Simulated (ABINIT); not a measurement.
## Dielectric calculation, with input and output: ZnSe (part 2 of 2)

ZnSe (F-43m, 2 atoms in the cell); Kohn-Sham DFT of a periodic cell, PBE, spin-orbit coupling, PseudoDojo NC FR PBE v0.4 standard (ABINIT 10.8.3); cutoff 1061.24 eV, 4×4×4 k-mesh, fixed occupations. The structure derives from an entry of the Crystallography Open Database. The run did not end well.

Geometry of the input (Å; fractional positions):
```
0.0000  2.8338  2.8338
2.8338  0.0000  2.8338
2.8338  2.8338  0.0000
Se 0.7500  0.7500  0.7500
Zn 0.0000  0.0000  0.0000
```

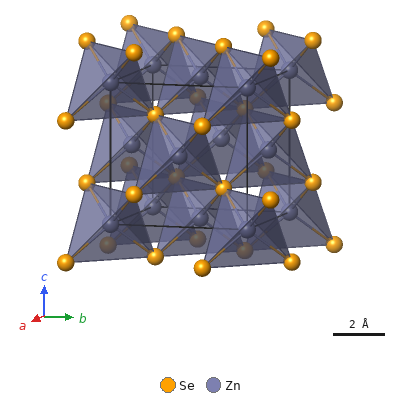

The structure as given in the input (polyhedral view of the cell 4 times as large as that of the calculation, set on its symmetry axes, seen slightly off an axis; polyhedra are completed across the faces of the cell).

### Log, continued
```
 cartesian forces (eV/Angstrom) at end:
    1     -0.00000000000000    -0.00000000000000     0.00000000000000
    2      0.00000000000000     0.00000000000000    -0.00000000000000
 frms,max,avg= 9.9020774E-27 1.5513574E-26   0.000E+00  0.000E+00  0.000E+00 e/A
 length scales=  7.573263385587  7.573263385587  7.573263385587 bohr
              =  4.007598393100  4.007598393100  4.007598393100 angstroms
 Fermi (or HOMO) energy (hartree) =   0.12428   Average Vxc (hartree)=  -0.36250
 Eigenvalues (hartree) for nkpt=  10  k points:
 kpt#   1, nband= 36, wtk=  0.09375, kpt= -0.1250 -0.2500  0.0000 (reduced coord)
  -4.47604   -4.47604   -2.86775   -2.86775   -2.75512   -2.75512   -2.75512   -2.75512
  -1.61786   -1.61786   -1.61786   -1.61786   -1.58508   -1.58508   -1.58497   -1.58497
  -1.58497   -1.58497   -0.34945   -0.34944   -0.11904   -0.11820   -0.11699   -0.11651
  -0.10929   -0.10919   -0.10071   -0.09996   -0.09905   -0.09788    0.02883    0.02963
   0.09188    0.09343    0.10019    0.10059
 prteigrs : prtvol=0 or 1, do not print more k-points.

--- !EnergyTerms
iteration_state     : {dtset: 1, }
comment             : Components of total free energy in Hartree
kinetic             :  1.70792149202003E+02
hartree             :  1.24948992193842E+02
xc                  : -4.66883925377361E+01
Ewald energy        : -1.64371564725863E+02
psp_core            :  6.59006554796672E+00
local_psp           : -3.20348576364923E+02
non_local_psp       : -1.01205976277587E+02
total_energy        : -3.30283302962297E+02
total_energy_eV     : -8.98746652750542E+03
band_energy         : -4.32128671769947E+01
...

 Cartesian components of stress tensor (hartree/bohr^3)
  sigma(1 1)= -5.78740292E-05  sigma(3 2)=  0.00000000E+00
  sigma(2 2)= -5.78740292E-05  sigma(3 1)=  0.00000000E+00
  sigma(3 3)= -5.78740292E-05  sigma(2 1)=  0.00000000E+00

-Cartesian components of stress tensor (GPa)         [Pressure=  1.7027E+00 GPa]
- sigma(1 1)= -1.70271272E+00  sigma(3 2)=  0.00000000E+00
- sigma(2 2)= -1.70271272E+00  sigma(3 1)=  0.00000000E+00
- sigma(3 3)= -1.70271272E+00  sigma(2 1)=  0.00000000E+00

================================================================================
== DATASET  2 ==================================================================

--- !DatasetInfo
iteration_state: {dtset: 2, }
dimensions: {natom: 2, nkpt: 128, mband: 36, nsppol: 1, nspinor: 2, nspden: 1, mpw: 3599, }
cutoff_energies: {ecut:  39.0, pawecutdg:  -1.0, }
electrons: {nelect:   3.60000000E+01, charge:   0.00000000E+00, occopt:   1.00000000E+00, tsmear:   1.00000000E-02, }
meta: {optdriver: 1, rfelfd: 2, }
...

 mkfilename : getwfk/=0, take file _WFK from output of DATASET   1.

 Exchange-correlation functional for the present dataset will be:
  GGA: Perdew-Burke-Ernzerhof functional - ixc=11
  J.P.Perdew, K.Burke, M.Ernzerhof, PRL 77, 3865 (1996)

 Real(R)+Recip(G) space primitive vectors, cartesian coordinates (Bohr,Bohr^-1):
 R(1)=  0.0000000  5.3551059  5.3551059  G(1)= -0.0933688  0.0933688  0.0933688
 R(2)=  5.3551059  0.0000000  5.3551059  G(2)=  0.0933688 -0.0933688  0.0933688
 R(3)=  5.3551059  5.3551059  0.0000000  G(3)=  0.0933688  0.0933688 -0.0933688
 Unit cell volume ucvol=  3.0713845E+02 bohr^3
 Angles (23,13,12)=  6.00000000E+01  6.00000000E+01  6.00000000E+01 degrees
 setup1 : take into account q-point for computing boxcut.

 getcut: wavevector=  0.0000  0.0000  0.0000  ngfft=  45  45  45
         ecut(hartree)=     39.000   => boxcut(ratio)=   2.06668
--------------------------------------------------------------------------------

 ==>  initialize data related to q vector <==

 The list of irreducible perturbations for this q vector is:
    1)    idir= 1    ipert=   3
    2)    idir= 2    ipert=   3
    3)    idir= 3    ipert=   3

================================================================================

--------------------------------------------------------------------------------
 Perturbation wavevector (in red.coord.)   0.000000  0.000000  0.000000
 Perturbation : derivative vs k along direction   1
 The set of symmetries contains only one element for this perturbation.
 symkpt : not enough symmetry to change the number of k points.

--------------------------------------------------------------------------------

--------------------------------------------------------------------------------

 Initialisation of the first-order wave-functions :
  ireadwf=   0

--- !BeginCycle
iteration_state: {dtset: 2, }
solver: {iscf: -3, nstep: 80, nline: 4, wfoptalg: 0, }
tolerances: {tolwfr: 1.00E-18, }
...

     iter   2DEtotal(Ha)        deltaE(Ha) residm    vres2
-ETOT  1  -68.413858050277     -6.841E+01 3.785E-01 0.000E+00
 ETOT  2  -68.645537055212     -2.317E-01 5.092E-02 0.000E+00
 ETOT  3  -68.652500339614     -6.963E-03 4.731E-03 0.000E+00
 ETOT  4  -68.652935204860     -4.349E-04 4.907E-04 0.000E+00
 ETOT  5  -68.652970649245     -3.544E-05 4.417E-05 0.000E+00
 ETOT  6  -68.652973952392     -3.303E-06 6.990E-06 0.000E+00
 ETOT  7  -68.652974292841     -3.404E-07 5.519E-07 0.000E+00
 ETOT  8  -68.652974329989     -3.715E-08 1.084E-07 0.000E+00
 ETOT  9  -68.652974334214     -4.224E-09 8.003E-09 0.000E+00
 ETOT 10  -68.652974334706     -4.926E-10 1.725E-09 0.000E+00
 ETOT 11  -68.652974334765     -5.882E-11 1.216E-10 0.000E+00
 ETOT 12  -68.652974334772     -6.764E-12 2.779E-11 0.000E+00
 ETOT 13  -68.652974334773     -1.108E-12 1.897E-12 0.000E+00
 ETOT 14  -68.652974334773      1.421E-14 4.521E-13 0.000E+00
 ETOT 15  -68.652974334773      2.700E-13 3.017E-14 0.000E+00
 ETOT 16  -68.652974334773     -7.105E-14 7.412E-15 0.000E+00
 ETOT 17  -68.652974334773      4.263E-14 4.863E-16 0.000E+00
 ETOT 18  -68.652974334773     -5.684E-14 1.222E-16 0.000E+00
 ETOT 19  -68.652974334773      4.263E-14 7.918E-18 0.000E+00
 ETOT 20  -68.652974334773     -2.842E-14 2.025E-18 0.000E+00
 ETOT 21  -68.652974334773      4.263E-14 9.992E-19 0.000E+00

 At SCF step   21   max residual=  9.99E-19 < tolwfr=  1.00E-18 =>converged.
================================================================================

 ----iterations are completed or convergence reached----

 Mean square residual over all n,k,spin=   52.128E-20; max=  99.923E-20
 dfpt_looppert : ek2=    7.4339112153E+01
          f-sum rule ratio=    1.0006359941E+00
 Expectation of eigenvalue derivatives (hartree) for nkpt= 128  k points:
  (in case of degenerate eigenvalues, averaged derivative)
 kpt#   1, nband= 36, wtk=  0.00781, kpt= -0.1250 -0.2500  0.0000 (reduced coord)
  -0.00000   -0.00000    0.00000    0.00000    0.00000    0.00000    0.00000    0.00000
   0.00000    0.00000    0.00000    0.00000    0.00000    0.00000   -0.00000   -0.00000
   0.00001    0.00001   -0.01923   -0.01923    0.00086    0.00831   -0.00781   -0.00613
  -0.00287   -0.00388    0.00351    0.00366   -0.00814    0.00002   -0.05923   -0.06201
   0.14688    0.13831    0.16904    0.16356
 prteigrs : prtvol=0 or 1, do not print more k-points.

 2DEtotal=   -0.6865297433E+02 Ha. Also 2DEtotal=   -0.186814260156E+04 eV
    (  non-var. 2DEtotal :   -6.8652974333E+01 Ha)

--------------------------------------------------------------------------------
 Perturbation wavevector (in red.coord.)   0.000000  0.000000  0.000000
 Perturbation : derivative vs k along direction   2
 The set of symmetries contains only one element for this perturbation.
 symkpt : not enough symmetry to change the number of k points.

--------------------------------------------------------------------------------

--------------------------------------------------------------------------------

 Initialisation of the first-order wave-functions :
  ireadwf=   0

--- !BeginCycle
iteration_state: {dtset: 2, }
solver: {iscf: -3, nstep: 80, nline: 4, wfoptalg: 0, }
tolerances: {tolwfr: 1.00E-18, }
...

     iter   2DEtotal(Ha)        deltaE(Ha) residm    vres2
-ETOT  1  -68.413858050039     -6.841E+01 3.785E-01 0.000E+00
 ETOT  2  -68.645537054974     -2.317E-01 5.092E-02 0.000E+00
 ETOT  3  -68.652500339376     -6.963E-03 4.731E-03 0.000E+00
 ETOT  4  -68.652935204621     -4.349E-04 4.907E-04 0.000E+00
 ETOT  5  -68.652970649007     -3.544E-05 4.417E-05 0.000E+00
 ETOT  6  -68.652973952153     -3.303E-06 6.990E-06 0.000E+00
 ETOT  7  -68.652974292604     -3.405E-07 5.519E-07 0.000E+00
 ETOT  8  -68.652974329752     -3.715E-08 1.084E-07 0.000E+00
 ETOT  9  -68.652974333976     -4.224E-09 8.003E-09 0.000E+00
 ETOT 10  -68.652974334469     -4.926E-10 1.725E-09 0.000E+00
 ETOT 11  -68.652974334527     -5.875E-11 1.216E-10 0.000E+00
 ETOT 12  -68.652974334534     -6.835E-12 2.779E-11 0.000E+00
 ETOT 13  -68.652974334535     -7.958E-13 1.897E-12 0.000E+00
 ETOT 14  -68.652974334535      8.527E-14 4.521E-13 0.000E+00
 ETOT 15  -68.652974334535     -1.279E-13 3.017E-14 0.000E+00
 ETOT 16  -68.652974334535      7.105E-14 7.412E-15 0.000E+00
 ETOT 17  -68.652974334535     -2.842E-14 4.863E-16 0.000E+00
 ETOT 18  -68.652974334535      5.684E-14 1.222E-16 0.000E+00
 ETOT 19  -68.652974334535     -2.842E-14 7.918E-18 0.000E+00
 ETOT 20  -68.652974334535     -5.684E-14 2.025E-18 0.000E+00
 ETOT 21  -68.652974334535      2.842E-14 9.992E-19 0.000E+00

 At SCF step   21   max residual=  9.99E-19 < tolwfr=  1.00E-18 =>converged.
================================================================================

 ----iterations are completed or convergence reached----

 Mean square residual over all n,k,spin=   52.129E-20; max=  99.923E-20
 dfpt_looppert : ek2=    7.4339112153E+01
          f-sum rule ratio=    1.0006359941E+00
 Expectation of eigenvalue derivatives (hartree) for nkpt= 128  k points:
  (in case of degenerate eigenvalues, averaged derivative)
 kpt#   1, nband= 36, wtk=  0.00781, kpt= -0.1250 -0.2500  0.0000 (reduced coord)
  -0.00000   -0.00000    0.00000    0.00000    0.00001    0.00001    0.00000    0.00000
  -0.00000   -0.00001   -0.00001   -0.00001   -0.00001   -0.00001    0.00000    0.00001
  -0.00002   -0.00002   -0.07964   -0.07976   -0.00522   -0.01555   -0.00927   -0.02075
  -0.01307   -0.01444    0.00484   -0.00490   -0.00075   -0.00889    0.43299    0.43163
   0.11107    0.10539    0.11499    0.11208
 prteigrs : prtvol=0 or 1, do not print more k-points.

 2DEtotal=   -0.6865297433E+02 Ha. Also 2DEtotal=   -0.186814260155E+04 eV
    (  non-var. 2DEtotal :   -6.8652974333E+01 Ha)

--------------------------------------------------------------------------------
 Perturbation wavevector (in red.coord.)   0.000000  0.000000  0.000000
 Perturbation : derivative vs k along direction   3
 The set of symmetries contains only one element for this perturbation.
 symkpt : not enough symmetry to change the number of k points.

--------------------------------------------------------------------------------

--------------------------------------------------------------------------------

 Initialisation of the first-order wave-functions :
  ireadwf=   0

--- !BeginCycle
iteration_state: {dtset: 2, }
solver: {iscf: -3, nstep: 80, nline: 4, wfoptalg: 0, }
tolerances: {tolwfr: 1.00E-18, }
...

     iter   2DEtotal(Ha)        deltaE(Ha) residm    vres2
-ETOT  1  -68.413858049800     -6.841E+01 3.785E-01 0.000E+00
 ETOT  2  -68.645537054735     -2.317E-01 5.092E-02 0.000E+00
 ETOT  3  -68.652500339137     -6.963E-03 4.731E-03 0.000E+00
 ETOT  4  -68.652935204383     -4.349E-04 4.907E-04 0.000E+00
 ETOT  5  -68.652970648769     -3.544E-05 4.417E-05 0.000E+00
 ETOT  6  -68.652973951915     -3.303E-06 6.990E-06 0.000E+00
 ETOT  7  -68.652974292364     -3.404E-07 5.519E-07 0.000E+00
 ETOT  8  -68.652974329513     -3.715E-08 1.084E-07 0.000E+00
 ETOT  9  -68.652974333737     -4.224E-09 8.003E-09 0.000E+00
 ETOT 10  -68.652974334230     -4.930E-10 1.725E-09 0.000E+00
 ETOT 11  -68.652974334289     -5.880E-11 1.216E-10 0.000E+00
 ETOT 12  -68.652974334295     -6.608E-12 2.779E-11 0.000E+00
 ETOT 13  -68.652974334297     -1.293E-12 1.897E-12 0.000E+00
 ETOT 14  -68.652974334297     -4.121E-13 4.521E-13 0.000E+00
 ETOT 15  -68.652974334296      6.679E-13 3.017E-14 0.000E+00
 ETOT 16  -68.652974334296     -1.279E-13 7.412E-15 0.000E+00
 ETOT 17  -68.652974334297     -7.105E-14 4.863E-16 0.000E+00
 ETOT 18  -68.652974334297      2.842E-14 1.222E-16 0.000E+00
 ETOT 19  -68.652974334297     -1.421E-14 7.918E-18 0.000E+00
 ETOT 20  -68.652974334297      0.000E+00 2.025E-18 0.000E+00
 ETOT 21  -68.652974334297      0.000E+00 9.992E-19 0.000E+00

 At SCF step   21   max residual=  9.99E-19 < tolwfr=  1.00E-18 =>converged.
================================================================================

 ----iterations are completed or convergence reached----

 Mean square residual over all n,k,spin=   52.128E-20; max=  99.923E-20
 dfpt_looppert : ek2=    7.4339112153E+01
          f-sum rule ratio=    1.0006359940E+00
 Expectation of eigenvalue derivatives (hartree) for nkpt= 128  k points:
  (in case of degenerate eigenvalues, averaged derivative)
 kpt#   1, nband= 36, wtk=  0.00781, kpt= -0.1250 -0.2500  0.0000 (reduced coord)
   0.00000    0.00000   -0.00000   -0.00000   -0.00000   -0.00000   -0.00000   -0.00000
   0.00000    0.00000    0.00000    0.00000    0.00001    0.00001   -0.00000   -0.00000
   0.00000    0.00000    0.04943    0.04949    0.00218    0.00362    0.00854    0.01344
   0.00797    0.00916   -0.00418    0.00062    0.00445    0.00444   -0.18688   -0.18481
  -0.12898   -0.12185   -0.14202   -0.13782
 prteigrs : prtvol=0 or 1, do not print more k-points.

 2DEtotal=   -0.6865297433E+02 Ha. Also 2DEtotal=   -0.186814260155E+04 eV
    (  non-var. 2DEtotal :   -6.8652974332E+01 Ha)
================================================================================

 ---- first-order wavefunction calculations are completed ----

 Total localisation tensor (bohr^2) in cartesian coordinates
  WARNING : still subject to testing - especially symmetries.
      direction              matrix element
   alpha     beta       real part   imaginary part
     1        1       0.4587847735   -0.0000000000
     1        2       0.2293923867   -0.0000000000
     1        3       0.2293923867   -0.0000000000
     2        1       0.2293923867   -0.0000000000
     2        2       0.4587847735   -0.0000000000
     2        3       0.2293923867    0.0000000000
     3        1       0.2293923867   -0.0000000000
     3        2       0.2293923867    0.0000000000
     3        3       0.4587847735   -0.0000000000

 respfn : d/dk was computed, but no 2DTE, so no DDB output.

================================================================================
== DATASET  3 ==================================================================

--- !DatasetInfo
iteration_state: {dtset: 3, }
dimensions: {natom: 2, nkpt: 128, mband: 36, nsppol: 1, nspinor: 2, nspden: 1, mpw: 3599, }
cutoff_energies: {ecut:  39.0, pawecutdg:  -1.0, }
electrons: {nelect:   3.60000000E+01, charge:   0.00000000E+00, occopt:   1.00000000E+00, tsmear:   1.00000000E-02, }
meta: {optdriver: 1, rfelfd: 3, }
...

 mkfilename : getwfk/=0, take file _WFK from output of DATASET   1.

 mkfilename : getddk/=0, take file _1WF from output of DATASET   2.

 Exchange-correlation functional for the present dataset will be:
  GGA: Perdew-Burke-Ernzerhof functional - ixc=11
  J.P.Perdew, K.Burke, M.Ernzerhof, PRL 77, 3865 (1996)

 Real(R)+Recip(G) space primitive vectors, cartesian coordinates (Bohr,Bohr^-1):
 R(1)=  0.0000000  5.3551059  5.3551059  G(1)= -0.0933688  0.0933688  0.0933688
 R(2)=  5.3551059  0.0000000  5.3551059  G(2)=  0.0933688 -0.0933688  0.0933688
 R(3)=  5.3551059  5.3551059  0.0000000  G(3)=  0.0933688  0.0933688 -0.0933688
 Unit cell volume ucvol=  3.0713845E+02 bohr^3
 Angles (23,13,12)=  6.00000000E+01  6.00000000E+01  6.00000000E+01 degrees
 setup1 : take into account q-point for computing boxcut.

 getcut: wavevector=  0.0000  0.0000  0.0000  ngfft=  45  45  45
         ecut(hartree)=     39.000   => boxcut(ratio)=   2.06668
--------------------------------------------------------------------------------

 ==>  initialize data related to q vector <==

 The list of irreducible perturbations for this q vector is:
    1)    idir= 1    ipert=   4

================================================================================

 The perturbation idir=   2  ipert=   4 is
 symmetric of a previously calculated perturbation.
 So, its SCF calculation is not needed.

 The perturbation idir=   3  ipert=   4 is
 symmetric of a previously calculated perturbation.
 So, its SCF calculation is not needed.

--------------------------------------------------------------------------------
 Perturbation wavevector (in red.coord.)   0.000000  0.000000  0.000000
 Perturbation : homogeneous electric field along direction   1
 The set of symmetries contains only one element for this perturbation.
 symkpt : not enough symmetry to change the number of k points.

--------------------------------------------------------------------------------

--------------------------------------------------------------------------------

 Initialisation of the first-order wave-functions :
  ireadwf=   0

--- !BeginCycle
iteration_state: {dtset: 3, }
solver: {iscf: 7, nstep: 80, nline: 4, wfoptalg: 0, }
tolerances: {tolvrs: 1.00E-09, }
...

     iter   2DEtotal(Ha)        deltaE(Ha) residm    vres2
-ETOT  1  -151.05803432995     -1.511E+02 1.438E+01 4.204E+04
 ETOT  2  -160.05744372576     -8.999E+00 1.427E+00 2.948E+03
 ETOT  3  -160.86471987478     -8.073E-01 1.555E-01 1.587E+02
 ETOT  4  -160.93401943086     -6.930E-02 1.195E-02 1.144E+01
 ETOT  5  -160.93777129004     -3.752E-03 1.493E-03 1.176E-01
 ETOT  6  -160.93785641061     -8.512E-05 1.598E-04 6.566E-02
 ETOT  7  -160.93789369361     -3.728E-05 1.895E-05 1.219E-03
```

### Outcome

- outcome: stopped at the time limit
- space group (tolerance 0.01 Å): F-43m (216)
- electrons treated: 36
- free energy: −8987.4665 eV
- Fermi energy: 3.382 eV
- pressure: 1.70 GPa
- largest force (length of the vector): under 0.001 eV/Å
- hardware: 1 thread of Arm Neoverse V1, 24 GiB of memory available, shared host

### Diagnosis

The run was cut off by its time limit, so the output is incomplete.
